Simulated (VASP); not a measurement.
**Electronic-structure run of WSe2 (part 2 of 2)**

Continued. System: WSe2 (slab, 6 atoms in the cell). Method: Kohn-Sham DFT of a periodic cell, PBE with D3(BJ), VASP PAW PBE potentials, recommended, no spin polarisation (VASP 6.6.1); cutoff 520 eV, 12×12×1 k-mesh, Gaussian smearing of 0.03 eV. The structure derives from an entry of the Crystallography Open Database.

Geometry of the input (Å; fractional positions):
```
3.2844  0.0000  0.0000
-1.6422  2.8443  0.0000
0.0000  0.0000  27.8313
Se 0.3333  0.6667  0.3243
Se 0.3333  0.6667  0.4455
Se 0.6667  0.3333  0.5545
Se 0.6667  0.3333  0.6757
W  0.6667  0.3333  0.3849
W  0.3333  0.6667  0.6151
```

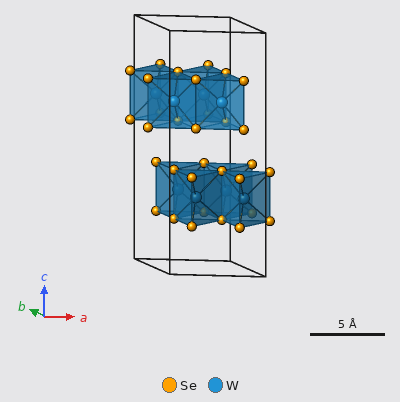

**Figure 1.** The structure as given in the input (polyhedral view of the 2 × 2 repeat of the cell, with the vacuum cut short, seen slightly off an axis; polyhedra are completed across the faces of the cell).

**Parts of OUTCAR, continued**
```
   k-points           NKPTS =     19   k-points in BZ     NKDIM =     19   number of bands    NBANDS=     35
   number of dos      NEDOS =    301   number of ions     NIONS =      6
   total plane-waves  NPLWV = 120960
   dimension x,y,z NGX =    24 NGY =   24 NGZ =  210
   dimension x,y,z NGXF=    48 NGYF=   48 NGZF=  420
   ions per type =               4   2
   NGX,Y,Z   is equivalent  to a cutoff of  12.15, 12.15, 12.54 a.u.
   NGXF,Y,Z  is equivalent  to a cutoff of  24.30, 24.30, 25.09 a.u.
 SYSTEM =  WSe2
   PREC   = accura    normal or accurate (medium, high low for compatibility)
   ISTART =      0    job   : 0-new  1-cont  2-samecut
   ICHARG =      2    charge: 1-file 2-atom 10-const
   ISPIN  =      1    spin polarized calculation?
   LNONCOLLINEAR =      F non collinear calculations
   LSORBIT =      F    spin-orbit coupling
   LASPH  =      T    aspherical Exc in radial PAW
   ENCUT  =  520.0 eV  38.22 Ry    6.18 a.u.   6.11  6.11 51.75*2*pi/ulx,y,z
   NELM   =     80;   NELMIN=  2; NELMDL= -5     # of ELM steps
   EDIFF  = 0.1E-06   stopping-criterion for ELM
   LREAL  =      F    real-space projection
   EDIFFG = 0.1E-05   stopping-criterion for IOM
   NSW    =      0    number of steps for IOM
   IBRION =     -1    ionic relax: 0-MD 1-quasi-New 2-CG
   NFREE  =      0    steps in history (QN), initial steepest desc. (CG)
   ISIF   =      2    stress and relaxation
   ISYM   =      2    0-nonsym 1-usesym 2-fastsym
   POTIM  = 0.5000    time-step for ionic-motion
   TEBEG  =    0.0;   TEEND  =   0.0 temperature during run
   PSTRESS=    0.0 pullay stress
   NELECT =      52.0000    total number of electrons
   NUPDOWN=      -1.0000    fix difference up-down
   EMIN   =  10.00;   EMAX   =-10.00  energy-range for DOS
   EFERMI =   0.00;   METHOD = LEGACY
   ISMEAR =     0;   SIGMA  =   0.03  broadening in eV -4-tet -1-fermi 0-gaus
   EFERMI_NEDOS =   21; number of points for ismear=-14 and -15
   IALGO  =     38    algorithm
   IMIX   =      4    mixing-type and parameters
     AMIX     =   0.40;   BMIX     =  1.00
     AMIX_MAG =   1.60;   BMIX_MAG =  1.00
  volume/ion in A,a.u.               =      43.33       292.42
  Fermi-wavevector in a.u.,A,eV,Ry     =   0.957388  1.809201 12.470988  0.916592
  Thomas-Fermi vector in A             =   2.086401
   LORBIT       =      0    0 simple, 1 ext, 2 COOP (PROOUT), +10 PAW based schemes
   GGA     = PE    functional components
   LHFCALC =     F    Hartree Fock is set to
   AEXX    =    0.0000 exact exchange contribution
   IVDW    =    12    specifies the selected vdW correction
   LEPSILON=     F    determine dielectric tensor
   LRPA    =     F    only Hartree local field effects (RPA)
 non-spin polarized calculation
 Gauss-broadening in eV      SIGMA  =   0.03
  energy-cutoff  :      520.00
  volume of cell :      259.99
 maximum number of plane-waves:      7074
   NGX = 13   NGY = 13   NGZ =103

 number of electron      51.9999995 magnetization

 dipolmoment           0.000000      0.000000      0.000000 electrons x Angstroem

 Free energy of the ion-electron system (eV)
  ---------------------------------------------------
  ext. energy  EPLUGINS =         0.00000000
  ---------------------------------------------------
  free energy    TOTEN  =       -43.15969662 eV

  energy without entropy =      -43.15969662  energy(sigma->0) =      -43.15969662

 E-fermi :   0.5037     XC(G=0):  -5.3988     alpha+bet : -5.5255

 val. band max:        0.2359599512   @ k =   0.0000   0.0000   0.0000
 cond. band min:       1.5158206578   @ k =   0.1667   0.1667   0.0000
 fundamental gap:      1.2798607066
 Fermi energy:         0.5037096754

 k-point     1 :       0.0000    0.0000    0.0000
  band No.  band energies     occupation
      1     -73.9389      2.00000
      2     -73.9389      2.00000
      3     -38.1843      2.00000
      4     -38.1843      2.00000
      5     -38.0503      2.00000
      6     -38.0503      2.00000
      7     -38.0503      2.00000
      8     -38.0503      2.00000
      9     -14.8202      2.00000
     10     -14.6570      2.00000
     11     -13.6155      2.00000
     12     -13.3679      2.00000
     13      -6.5193      2.00000
     14      -5.8812      2.00000
     15      -2.7811      2.00000
     16      -2.2030      2.00000
     17      -2.2030      2.00000
     18      -2.1917      2.00000
     19      -2.1917      2.00000
     20      -1.5384      2.00000
     21      -1.0867      2.00000
     22      -1.0867      2.00000
     23      -1.0520      2.00000
     24      -1.0520      2.00000
     25      -0.4995      2.00000
     26       0.2360      2.00000
     27       3.0392      0.00000
     28       3.0392      0.00000
     29       3.0903      0.00000
     30       3.0903      0.00000
     31       3.1854      0.00000
     32       3.1854      0.00000
     33       3.2940      0.00000
     34       3.2940      0.00000
     35       4.4796      0.00000

 k-point     2 :       0.0833   -0.0000    0.0000
  band No.  band energies     occupation
      1     -73.9382      2.00000
      2     -73.9382      2.00000
      3     -38.1813      2.00000
      4     -38.1813      2.00000
      5     -38.0663      2.00000
      6     -38.0663      2.00000
      7     -38.0541      2.00000
      8     -38.0541      2.00000
      9     -14.7149      2.00000
     10     -14.5520      2.00000
     11     -13.5579      2.00000
     12     -13.3167      2.00000
     13      -6.3851      2.00000
     14      -5.7472      2.00000
     15      -2.9067      2.00000
     16      -2.5266      2.00000
     17      -2.5076      2.00000
     18      -2.1034      2.00000
     19      -2.0875      2.00000
     20      -1.9084      2.00000
     21      -1.2683      2.00000
     22      -1.2297      2.00000
     23      -1.1114      2.00000
     24      -0.9590      2.00000
     25      -0.4958      2.00000
     26       0.1090      2.00000
     27       2.7894      0.00000
     28       2.8294      0.00000
     29       2.8483      0.00000
     30       2.9128      0.00000
     31       3.0005      0.00000
     32       3.1536      0.00000
     33       3.2456      0.00000
     34       3.2968      0.00000
     35       4.7665      0.00000

 k-point     3 :       0.1667   -0.0000    0.0000
  band No.  band energies     occupation
      1     -73.9363      2.00000
      2     -73.9363      2.00000
      3     -38.1730      2.00000
      4     -38.1730      2.00000
      5     -38.1097      2.00000
      6     -38.1097      2.00000
      7     -38.0643      2.00000
      8     -38.0643      2.00000
      9     -14.4124      2.00000
     10     -14.2513      2.00000
     11     -13.3925      2.00000
     12     -13.1707      2.00000
     13      -6.0113      2.00000
     14      -5.3790      2.00000
     15      -3.3161      2.00000
     16      -3.2747      2.00000
     17      -3.2321      2.00000
     18      -2.5761      2.00000
     19      -1.8336      2.00000
     20      -1.7998      2.00000
     21      -1.6870      2.00000
     22      -1.6449      2.00000
     23      -1.3758      2.00000
     24      -1.0564      2.00000
     25      -0.5861      2.00000
     26      -0.3212      2.00000
     27       2.1067      0.00000
     28       2.3875      0.00000
     29       2.6180      0.00000
     30       2.6963      0.00000
     31       2.8621      0.00000
     32       2.9041      0.00000
     33       3.6061      0.00000
     34       3.7204      0.00000
     35       5.2019      0.00000

 k-point     4 :       0.2500   -0.0000    0.0000
  band No.  band energies     occupation
      1     -73.9337      2.00000
      2     -73.9337      2.00000
      3     -38.1684      2.00000
      4     -38.1684      2.00000
      5     -38.1617      2.00000
      6     -38.1617      2.00000
      7     -38.0782      2.00000
      8     -38.0782      2.00000
      9     -13.9546      2.00000
     10     -13.8000      2.00000
     11     -13.1441      2.00000
     12     -12.9550      2.00000
     13      -5.5236      2.00000
     14      -4.9577      2.00000
     15      -4.2349      2.00000
     16      -4.1037      2.00000
     17      -3.7498      2.00000
     18      -3.3725      2.00000
     19      -2.1645      2.00000
     20      -2.1087      2.00000
     21      -1.7945      2.00000
     22      -1.4565      2.00000
     23      -1.4068      2.00000
     24      -1.4033      2.00000
     25      -0.9142      2.00000
     26      -0.8385      2.00000
     27       1.8439      0.00000
     28       2.2727      0.00000
     29       2.4291      0.00000
     30       2.5815      0.00000
     31       2.7913      0.00000
     32       3.2714      0.00000
     33       3.9584      0.00000
     34       4.1474      0.00000
     35       5.7647      0.00000

 k-point     5 :       0.3333   -0.0000    0.0000
  band No.  band energies     occupation
      1     -73.9311      2.00000
      2     -73.9311      2.00000
      3     -38.2265      2.00000
      4     -38.2265      2.00000
      5     -38.1504      2.00000
      6     -38.1504      2.00000
      7     -38.0921      2.00000
      8     -38.0921      2.00000
      9     -13.4221      2.00000
     10     -13.2839      2.00000
     11     -12.8608      2.00000
     12     -12.7179      2.00000
     13      -5.5238      2.00000
     14      -5.2978      2.00000
     15      -4.7572      2.00000
     16      -4.3542      2.00000
     17      -4.2754      2.00000
     18      -4.0005      2.00000
     19      -2.5572      2.00000
     20      -2.4969      2.00000
     21      -2.1015      2.00000
     22      -1.7579      2.00000
     23      -1.2286      2.00000
     24      -1.1209      2.00000
     25      -1.0832      2.00000
     26      -1.0259      2.00000
     27       2.0628      0.00000
     28       2.3590      0.00000
     29       2.4408      0.00000
     30       2.4657      0.00000
     31       3.1636      0.00000
     32       3.7454      0.00000
     33       4.1861      0.00000
     34       4.4459      0.00000
     35       5.8669      0.00000

 [... the levels of 13 k-points are left out ...]

 k-point    19 :       0.3333    0.3333    0.0000
  band No.  band energies     occupation
      1     -73.9271      2.00000
      2     -73.9271      2.00000
      3     -38.2252      2.00000
      4     -38.2252      2.00000
      5     -38.2019      2.00000
      6     -38.2019      2.00000
      7     -38.1334      2.00000
      8     -38.1334      2.00000
      9     -12.4096      2.00000
     10     -12.4096      2.00000
     11     -12.3158      2.00000
     12     -12.3158      2.00000
     13      -5.3891      2.00000
     14      -5.2628      2.00000
     15      -5.2342      2.00000
     16      -5.2342      2.00000
     17      -4.3876      2.00000
     18      -4.2224      2.00000
     19      -3.7759      2.00000
     20      -3.7759      2.00000
     21      -3.2134      2.00000
     22      -3.2134      2.00000
     23      -2.2681      2.00000
     24      -2.2681      2.00000
     25       0.0080      2.00000
     26       0.1561      2.00000
     27       1.7746      0.00000
     28       1.7746      0.00000
     29       2.4972      0.00000
     30       3.1666      0.00000
     31       3.5536      0.00000
     32       3.5536      0.00000
     33       4.9609      0.00000
     34       4.9609      0.00000
     35       6.1332      0.00000

------------------------ aborting loop because EDIFF is reached ----------------------------------------

 Edisp (eV)   -2.41740

 E8    (eV) :    -1.1122

  FORCE on cell =-STRESS in cart. coord.  units (eV):
  Direction    XX          YY          ZZ          XY          YZ          ZX
  --------------------------------------------------------------------------------------
  -------------------------------------------------------------------------------------
  Total      -0.00903    -0.00903    -0.00217     0.00000     0.00000     0.00000
  in kB      -0.05564    -0.05564    -0.01335     0.00000     0.00000     0.00000
  external pressure =       -0.04 kB  Pullay stress =        0.00 kB

 VOLUME and BASIS-vectors are now :
 -----------------------------------------------------------------------------
  energy-cutoff  :      520.00
  volume of cell :      259.99
      direct lattice vectors                 reciprocal lattice vectors
     3.284355867  0.000000000  0.000000000     0.304473705  0.175787976  0.000000000
    -1.642177933  2.844335617  0.000000000     0.000000000  0.351575951  0.000000000
     0.000000000  0.000000000 27.831260000     0.000000000  0.000000000  0.035930820

 POSITION                                       TOTAL-FORCE (eV/Angst)
 -----------------------------------------------------------------------------------
     -0.00000      1.89622      9.02534         0.000000     -0.000000     -0.004519
     -0.00000      1.89622     12.39811        -0.000000      0.000000      0.004250
      1.64218      0.94811     15.43315        -0.000000     -0.000000     -0.004250
      1.64218      0.94811     18.80592        -0.000000      0.000000      0.004519
      1.64218      0.94811     10.71203        -0.000000      0.000000     -0.000166
     -0.00000      1.89622     17.11923         0.000000      0.000000      0.000166
 -----------------------------------------------------------------------------------
    total drift:                               -0.000000      0.000000      0.000000

  FREE ENERGIE OF THE ION-ELECTRON SYSTEM (eV)
  ---------------------------------------------------
  free  energy   TOTEN  =       -45.5771011371 eV

  energy  without entropy=      -45.5771011371  energy(sigma->0) =      -45.57710114

 vacuum level on the upper side and lower side of the slab         5.160         5.160
```

**CONTCAR**
```
WSe2
   1.00000000000000
     3.2843558667999999    0.0000000000000000    0.0000000000000000
    -1.6421779335000000    2.8443356173000001    0.0000000000000000
     0.0000000000000000    0.0000000000000000   27.8312600000000003
  Se              W
     4     2
Direct
     0.3333333300000021    0.6666666699999979    0.3242880108040040
     0.3333333300000021    0.6666666699999979    0.4454742842781911
     0.6666666699999979    0.3333333300000021    0.5545257157218089
     0.6666666699999979    0.3333333300000021    0.6757119891959960
     0.6666666699999979    0.3333333300000021    0.3848919392514674
     0.3333333300000021    0.6666666699999979    0.6151080607485326

  0.00000000E+00  0.00000000E+00  0.00000000E+00
  0.00000000E+00  0.00000000E+00  0.00000000E+00
  0.00000000E+00  0.00000000E+00  0.00000000E+00
  0.00000000E+00  0.00000000E+00  0.00000000E+00
  0.00000000E+00  0.00000000E+00  0.00000000E+00
  0.00000000E+00  0.00000000E+00  0.00000000E+00
```

The PBE+D3(BJ) band structure behind this (6 atoms in its input) took 4.4 min on 4 MPI ranks of AMD EPYC 7R13 (Zen 3). Command: `mpirun -np 4 vasp_std > vasp.out`. The host was shared with other jobs, which can slow a run.
